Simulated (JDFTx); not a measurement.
## Geometry relaxation, with input and output: Sb (part 2 of 2)

The same run, continued: Sb (R-3m, 2 atoms in the cell); Kohn-Sham DFT of a periodic cell, PBE with D2, PseudoDojo-SR-PBE-0.5-standard, no spin polarisation (JDFTx 1.7.0 (patched build)); cutoff 1088.45 eV, 6×6×6 k-mesh, fermi-dirac of 0.05 eV. The structure derives from an entry of the Crystallography Open Database.

Geometry of the input (Å; fractional positions):
```
2.1542  1.2437  3.7580
-2.1542  1.2437  3.7580
0.0000  -2.4875  3.7580
Sb 0.7665  0.7665  0.7665
Sb 0.2335  0.2335  0.2335
```

### Output, continued
```
# Energy components:
   Eewald =     -107.9295506752456646
       EH =       44.3144106564796871
     Eloc =     -140.4536338913479199
      Enl =      -38.8416097993939928
     EvdW =       -0.0315508907386676
      Exc =      -45.4939113563369943
 Exc_core =       21.2135937080751944
       KE =      106.4952136916731433
-------------------------------------
     Etot =     -160.7270385568351685
       TS =        0.0000995930559325
-------------------------------------
        F =     -160.7271381498910898

LatticeMinimize: Iter:   2  F: -160.727138149891090  |grad|_K:  4.834e-04  alpha:  1.000e+00  linmin: -4.352e-01

#--- Lowdin population analysis ---
# oxidation-state Sb +0.034 +0.034

-------- Electronic minimization -----------
Will mix electronic density at each iteration.
	FillingsUpdate:  mu: +0.390143495  nElectrons: 30.000000
	FillingsUpdate:  mu: +0.390960569  nElectrons: 30.000000
SCF: Cycle:  0   F: -160.727140142733987   dF: -9.434e-07   |Residual|: 9.915e-05   |deigs|: 4.602e-07
	FillingsUpdate:  mu: +0.390952612  nElectrons: 30.000000
SCF: Cycle:  1   F: -160.727140193137501   dF: -5.040e-08   |Residual|: 5.010e-05   |deigs|: 2.066e-05
	FillingsUpdate:  mu: +0.390946371  nElectrons: 30.000000
SCF: Cycle:  2   F: -160.727140204542764   dF: -1.141e-08   |Residual|: 1.794e-05   |deigs|: 1.789e-05
	FillingsUpdate:  mu: +0.390944877  nElectrons: 30.000000
SCF: Cycle:  3   F: -160.727140206552548   dF: -2.010e-09   |Residual|: 8.135e-06   |deigs|: 2.842e-06
	FillingsUpdate:  mu: +0.390943816  nElectrons: 30.000000
SCF: Cycle:  4   F: -160.727140207298476   dF: -7.459e-10   |Residual|: 3.257e-06   |deigs|: 1.779e-06
	FillingsUpdate:  mu: +0.390943879  nElectrons: 30.000000
SCF: Cycle:  5   F: -160.727140207546086   dF: -2.476e-10   |Residual|: 1.606e-06   |deigs|: 4.208e-07
SCF: Converged (|Delta E|<1.000000e-09 for 2 iters).

Setting wave functions to eigenvectors of Hamiltonian
# Lattice vectors:
R =
[      4.06573     -4.06573            0  ]
[      2.34735      2.34735      -4.6947  ]
[      7.09372      7.09372      7.09372  ]
unit cell volume = 406.202

# Strain tensor in Cartesian coordinates:
[  -0.00125681            0            0  ]
[            0  -0.00125681            0  ]
[            0            0  -0.00110826  ]

# Stress tensor in Cartesian coordinates [Eh/a0^3]:
[  2.72018e-06            0            0  ]
[            0  2.72018e-06            0  ]
[            0            0  2.92235e-06  ]

# Ionic positions in lattice coordinates:
ion Sb   0.766622775301983   0.766622775301983   0.766622775301986 1
ion Sb   0.233377224698017   0.233377224698017   0.233377224698014 1

# Forces in Cartesian coordinates:
force Sb   0.000000000000000  -0.000000000000001  -0.000169240374128 1
force Sb   0.000000000000000   0.000000000000001   0.000169240374129 1

# Energy components:
   Eewald =     -107.9759014487133868
       EH =       44.2873575150229613
     Eloc =     -140.3810760870306638
      Enl =      -38.8412599208351423
     EvdW =       -0.0316030575562376
      Exc =      -45.4946158765387167
 Exc_core =       21.2135937015392848
       KE =      106.4964653887086286
-------------------------------------
     Etot =     -160.7270397854032069
       TS =        0.0001004221428910
-------------------------------------
        F =     -160.7271402075460855

LatticeMinimize: Iter:   3  F: -160.727140207546086  |grad|_K:  3.568e-04  alpha:  1.000e+00  linmin: -9.122e-01

#--- Lowdin population analysis ---
# oxidation-state Sb +0.034 +0.034

-------- Electronic minimization -----------
Will mix electronic density at each iteration.
	FillingsUpdate:  mu: +0.390943879  nElectrons: 30.000000
	FillingsUpdate:  mu: +0.392115676  nElectrons: 30.000000
SCF: Cycle:  0   F: -160.727141431633839   dF: -2.268e-06   |Residual|: 2.053e-04   |deigs|: 8.442e-07
	FillingsUpdate:  mu: +0.392101385  nElectrons: 30.000000
SCF: Cycle:  1   F: -160.727141605071523   dF: -1.734e-07   |Residual|: 9.000e-05   |deigs|: 3.179e-05
	FillingsUpdate:  mu: +0.392091763  nElectrons: 30.000000
[... 3 further cycles ...]
SCF: Cycle:  5   F: -160.727141647204775   dF: -7.427e-10   |Residual|: 1.931e-06   |deigs|: 1.050e-06
	FillingsUpdate:  mu: +0.392087035  nElectrons: 30.000000
SCF: Cycle:  6   F: -160.727141647529493   dF: -3.247e-10   |Residual|: 8.130e-07   |deigs|: 7.043e-07
SCF: Converged (|Delta E|<1.000000e-09 for 2 iters).

Setting wave functions to eigenvectors of Hamiltonian
# Lattice vectors:
R =
[      4.06326     -4.06326            0  ]
[      2.34592      2.34592     -4.69184  ]
[      7.08942      7.08942      7.08942  ]
unit cell volume = 405.462

# Strain tensor in Cartesian coordinates:
[  -0.00186474            0            0  ]
[            0  -0.00186474            0  ]
[            0            0   -0.0017132  ]

# Stress tensor in Cartesian coordinates [Eh/a0^3]:
[  -5.1433e-07            0            0  ]
[            0  -5.1433e-07            0  ]
[            0            0  6.59218e-07  ]

# Ionic positions in lattice coordinates:
ion Sb   0.766572867649634   0.766572867649634   0.766572867649636 1
ion Sb   0.233427132350366   0.233427132350366   0.233427132350365 1

# Forces in Cartesian coordinates:
force Sb  -0.000000000000000  -0.000000000000000  -0.000257784859794 1
force Sb  -0.000000000000000   0.000000000000000   0.000257784859793 1

# Energy components:
   Eewald =     -108.0454326562244063
       EH =       44.2458501046370714
     Eloc =     -140.2711525519519284
      Enl =      -38.8408715404383429
     EvdW =       -0.0316758595226486
      Exc =      -45.4955752916946494
 Exc_core =       21.2135936976534616
       KE =      106.4982243165521965
-------------------------------------
     Etot =     -160.7270397809892870
       TS =        0.0001018665402081
-------------------------------------
        F =     -160.7271416475294927

LatticeMinimize: Iter:   4  F: -160.727141647529493  |grad|_K:  3.685e-04  alpha:  1.000e+00  linmin: -4.602e-01

#--- Lowdin population analysis ---
# oxidation-state Sb +0.034 +0.034

-------- Electronic minimization -----------
Will mix electronic density at each iteration.
	FillingsUpdate:  mu: +0.392087035  nElectrons: 30.000000
	FillingsUpdate:  mu: +0.393435632  nElectrons: 30.000000
SCF: Cycle:  0   F: -160.727141068892507   dF: -4.389e-06   |Residual|: 3.697e-04   |deigs|: 3.032e-06
	FillingsUpdate:  mu: +0.393414874  nElectrons: 30.000000
SCF: Cycle:  1   F: -160.727141547626047   dF: -4.787e-07   |Residual|: 1.520e-04   |deigs|: 3.995e-05
	FillingsUpdate:  mu: +0.393401543  nElectrons: 30.000000
[... 4 further cycles ...]
SCF: Cycle:  6   F: -160.727141647115161   dF: -5.768e-10   |Residual|: 9.481e-07   |deigs|: 3.571e-07
	FillingsUpdate:  mu: +0.393394438  nElectrons: 30.000000
SCF: Cycle:  7   F: -160.727141647374879   dF: -2.597e-10   |Residual|: 6.183e-07   |deigs|: 3.512e-07
SCF: Converged (|Delta E|<1.000000e-09 for 2 iters).

Setting wave functions to eigenvectors of Hamiltonian
LatticeMinimize: 	Wolfe criterion not satisfied: alpha: 1  (E-E0)/|gdotd0|: 0.000133497  gdotd/gdotd0: -1.02683 (taking cubic step)

-------- Electronic minimization -----------
Will mix electronic density at each iteration.
	FillingsUpdate:  mu: +0.393394438  nElectrons: 30.000000
	FillingsUpdate:  mu: +0.392725210  nElectrons: 30.000000
SCF: Cycle:  0   F: -160.727141782745605   dF: -1.060e-06   |Residual|: 1.819e-04   |deigs|: 7.932e-07
	FillingsUpdate:  mu: +0.392735552  nElectrons: 30.000000
SCF: Cycle:  1   F: -160.727141912546756   dF: -1.298e-07   |Residual|: 7.700e-05   |deigs|: 1.923e-05
	FillingsUpdate:  mu: +0.392742471  nElectrons: 30.000000
[... 3 further cycles ...]
SCF: Cycle:  5   F: -160.727141942612832   dF: -3.916e-10   |Residual|: 1.180e-06   |deigs|: 4.615e-07
	FillingsUpdate:  mu: +0.392746022  nElectrons: 30.000000
SCF: Cycle:  6   F: -160.727141942818321   dF: -2.055e-10   |Residual|: 4.687e-07   |deigs|: 2.968e-07
SCF: Converged (|Delta E|<1.000000e-09 for 2 iters).

Setting wave functions to eigenvectors of Hamiltonian
# Lattice vectors:
R =
[       4.0619      -4.0619            0  ]
[      2.34514      2.34514     -4.69028  ]
[       7.0865       7.0865       7.0865  ]
unit cell volume = 405.025

# Strain tensor in Cartesian coordinates:
[  -0.00219724            0            0  ]
[            0  -0.00219724 -1.00217e-14  ]
[            0            0  -0.00212541  ]

# Stress tensor in Cartesian coordinates [Eh/a0^3]:
[ -2.07249e-06            0            0  ]
[            0 -2.07249e-06            0  ]
[            0            0 -3.77756e-07  ]

# Ionic positions in lattice coordinates:
ion Sb   0.766517157138218   0.766517157138218   0.766517157138218 1
ion Sb   0.233482842861782   0.233482842861782   0.233482842861782 1

# Forces in Cartesian coordinates:
force Sb  -0.000000000000001  -0.000000000000000  -0.000264135637954 1
force Sb   0.000000000000000   0.000000000000000   0.000264135637954 1

# Energy components:
   Eewald =     -108.0887437334989869
       EH =       44.2191815169323732
     Eloc =     -140.2017428602943028
      Enl =      -38.8407679910893791
     EvdW =       -0.0317162870094747
      Exc =      -45.4960902197171535
 Exc_core =       21.2135937048073977
       KE =      106.4992468328521937
-------------------------------------
     Etot =     -160.7270390370173345
       TS =        0.0001029058009950
-------------------------------------
        F =     -160.7271419428183208

LatticeMinimize: Iter:   5  F: -160.727141942818321  |grad|_K:  4.069e-04  alpha:  5.032e-01  linmin: -1.976e-03

#--- Lowdin population analysis ---
# oxidation-state Sb +0.034 +0.034

-------- Electronic minimization -----------
Will mix electronic density at each iteration.
	FillingsUpdate:  mu: +0.392746022  nElectrons: 30.000000
	FillingsUpdate:  mu: +0.394161594  nElectrons: 30.000000
SCF: Cycle:  0   F: -160.727140306265881   dF: -9.326e-06   |Residual|: 6.113e-04   |deigs|: 9.287e-06
	FillingsUpdate:  mu: +0.394133508  nElectrons: 30.000000
SCF: Cycle:  1   F: -160.727141240495286   dF: -9.342e-07   |Residual|: 2.603e-04   |deigs|: 4.905e-05
	FillingsUpdate:  mu: +0.394114814  nElectrons: 30.000000
[... 4 further cycles ...]
SCF: Cycle:  6   F: -160.727141438648317   dF: -8.187e-10   |Residual|: 1.590e-06   |deigs|: 1.591e-06
	FillingsUpdate:  mu: +0.394105438  nElectrons: 30.000000
SCF: Cycle:  7   F: -160.727141438894108   dF: -2.458e-10   |Residual|: 9.144e-07   |deigs|: 1.239e-06
SCF: Converged (|Delta E|<1.000000e-09 for 2 iters).

Setting wave functions to eigenvectors of Hamiltonian
LatticeMinimize: 	Wolfe criterion not satisfied: alpha: 1  (E-E0)/|gdotd0|: 0.462702  gdotd/gdotd0: -1.8742 (taking cubic step)

-------- Electronic minimization -----------
Will mix electronic density at each iteration.
	FillingsUpdate:  mu: +0.394105438  nElectrons: 30.000000
	FillingsUpdate:  mu: +0.393166221  nElectrons: 30.000000
SCF: Cycle:  0   F: -160.727141445605838   dF: -3.933e-06   |Residual|: 4.111e-04   |deigs|: 4.012e-06
	FillingsUpdate:  mu: +0.393185978  nElectrons: 30.000000
SCF: Cycle:  1   F: -160.727142006813210   dF: -5.612e-07   |Residual|: 1.660e-04   |deigs|: 3.175e-05
	FillingsUpdate:  mu: +0.393198238  nElectrons: 30.000000
[... 4 further cycles ...]
SCF: Cycle:  6   F: -160.727142116304492   dF: -4.787e-10   |Residual|: 1.035e-06   |deigs|: 3.517e-07
	FillingsUpdate:  mu: +0.393204919  nElectrons: 30.000000
SCF: Cycle:  7   F: -160.727142116518678   dF: -2.142e-10   |Residual|: 1.097e-06   |deigs|: 3.828e-07
SCF: Converged (|Delta E|<1.000000e-09 for 2 iters).

Setting wave functions to eigenvectors of Hamiltonian
# Lattice vectors:
R =
[       4.0611      -4.0611            0  ]
[      2.34468      2.34468     -4.68936  ]
[      7.08372      7.08372      7.08372  ]
unit cell volume = 404.706

# Strain tensor in Cartesian coordinates:
[  -0.00239419            0            0  ]
[            0  -0.00239419 -1.18596e-14  ]
[            0 -1.18554e-14  -0.00251683  ]

# Stress tensor in Cartesian coordinates [Eh/a0^3]:
[  -2.8334e-06            0            0  ]
[            0  -2.8334e-06            0  ]
[            0            0 -8.55394e-07  ]

# Ionic positions in lattice coordinates:
ion Sb   0.766449926582885   0.766449926582885   0.766449926582884 1
ion Sb   0.233550073417115   0.233550073417115   0.233550073417116 1

# Forces in Cartesian coordinates:
force Sb  -0.000000000000000   0.000000000000000  -0.000204514026301 1
force Sb  -0.000000000000000  -0.000000000000000   0.000204514026301 1

# Energy components:
   Eewald =     -108.1225674479079686
       EH =       44.1975277592285352
     Eloc =     -140.1465797790343117
      Enl =      -38.8408133169752787
     EvdW =       -0.0317428234319751
      Exc =      -45.4964081608036537
 Exc_core =       21.2135937222686159
       KE =      106.4999517338695085
-------------------------------------
     Etot =     -160.7270383127864761
       TS =        0.0001038037321937
-------------------------------------
        F =     -160.7271421165186780

LatticeMinimize: Iter:   6  F: -160.727142116518678  |grad|_K:  3.656e-04  alpha:  3.360e-01  linmin:  4.735e-04
LatticeMinimize: Converged (|Delta F|<1.000000e-06 for 2 iters).

#--- Lowdin population analysis ---
# oxidation-state Sb +0.034 +0.034

Dumping 'run.eigStats' ...
	eMin: -0.692982 at state 0 ( [ +0.000000 +0.000000 +0.000000 ] spin 0 )
	HOMO: +0.383992 at state 3 ( [ +0.000000 +0.000000 +0.500000 ] spin 0 )
	mu  : +0.393205
	LUMO: +0.394021 at state 14 ( [ +0.166667 +0.166667 +0.333333 ] spin 0 )
	eMax: +0.796028 at state 23 ( [ +0.166667 +0.500000 -0.333333 ] spin 0 )
	HOMO-LUMO gap: +0.010029
	Optical gap  : +0.013789 at state 3 ( [ +0.000000 +0.000000 +0.500000 ] spin 0 )
Done!
```

### Trajectory as extended XYZ (Å, eV, eV/Å), 7 frames, from step=0 to step=6
```
2
Lattice="2.1542 1.2437 3.7580 -2.1542 1.2437 3.7580 0.0000 -2.4875 3.7580" Properties=species:S:1:pos:R:3:forces:R:3 step=0 energy=-4373.60800
Sb    0.0000    0.0000    8.6416    0.0000   0.0000   0.0242
Sb    0.0000    0.0000    2.6324    0.0000   0.0000  -0.0242
2
Lattice="2.1537 1.2434 3.7572 -2.1537 1.2434 3.7572 0.0000 -2.4868 3.7572" Properties=species:S:1:pos:R:3:forces:R:3 step=1 energy=-4373.60810
Sb    0.0000    0.0000    8.6405    0.0000   0.0000   0.0126
Sb    0.0000    0.0000    2.6310    0.0000   0.0000  -0.0126
2
Lattice="2.1524 1.2427 3.7553 -2.1524 1.2427 3.7553 0.0000 -2.4854 3.7553" Properties=species:S:1:pos:R:3:forces:R:3 step=2 energy=-4373.60824
Sb    0.0000    0.0000    8.6369    0.0000   0.0000  -0.0033
Sb    0.0000    0.0000    2.6290    0.0000   0.0000   0.0033
2
Lattice="2.1515 1.2422 3.7538 -2.1515 1.2422 3.7538 0.0000 -2.4843 3.7538" Properties=species:S:1:pos:R:3:forces:R:3 step=3 energy=-4373.60829
Sb    0.0000    0.0000    8.6333    0.0000   0.0000  -0.0087
Sb    0.0000    0.0000    2.6282    0.0000   0.0000   0.0087
2
Lattice="2.1502 1.2414 3.7516 -2.1502 1.2414 3.7516 0.0000 -2.4828 3.7516" Properties=species:S:1:pos:R:3:forces:R:3 step=4 energy=-4373.60833
Sb    0.0000    0.0000    8.6275    0.0000   0.0000  -0.0133
Sb    0.0000    0.0000    2.6271    0.0000   0.0000   0.0133
2
Lattice="2.1495 1.2410 3.7500 -2.1495 1.2410 3.7500 0.0000 -2.4820 3.7500" Properties=species:S:1:pos:R:3:forces:R:3 step=5 energy=-4373.60834
Sb    0.0000    0.0000    8.6234    0.0000   0.0000  -0.0136
Sb    0.0000    0.0000    2.6267    0.0000   0.0000   0.0136
2
Lattice="2.1490 1.2408 3.7485 -2.1490 1.2408 3.7485 0.0000 -2.4815 3.7485" Properties=species:S:1:pos:R:3:forces:R:3 step=6 energy=-4373.60834
Sb    0.0000    0.0000    8.6192    0.0000   0.0000  -0.0105
Sb    0.0000    0.0000    2.6264    0.0000   0.0000   0.0105
```

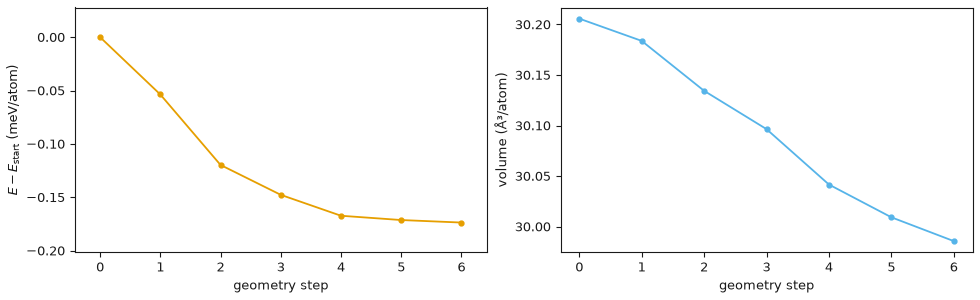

*Progress of the relaxation, step by step (steps are counted from 0).*

The energy falls by 0.2 meV per atom in 6 geometry steps. Largest force component: 0.024 eV/Å at the start, 0.011 eV/Å at the end. The atoms keep their places relative to the cell (all moves are under 0.005 Å). The volume changes by −0.7 %, with a = b 4.308 → 4.298 Å (−0.2 %), c 11.274 → 11.246 Å (−0.3 %). Among the contacts that change: Sb1–Sb2 2.908 → 2.902 Å. The space group stays R-3m (No. 166). (Atoms are counted from 1 in the order of the input.)

### Summary

- outcome: converged
- space group (tolerance 0.01 Å): R-3m (166)
- electrons treated: 30
- free energy: −4373.6083 eV
- Fermi energy: 10.700 eV
- gap on the k-point mesh: none (metallic)
- pressure: 0.06 GPa
- final volume: 59.97 Å³
- largest force (length of the vector) at the end: 0.011 eV/Å
- final cell: a = 4.495 Å, b = 4.495 Å, c = 4.495 Å, α = 57.12°, β = 57.12°, γ = 57.12°
- hardware: 1 thread of Intel Xeon (Sapphire Rapids), 16 GiB of memory available, shared host
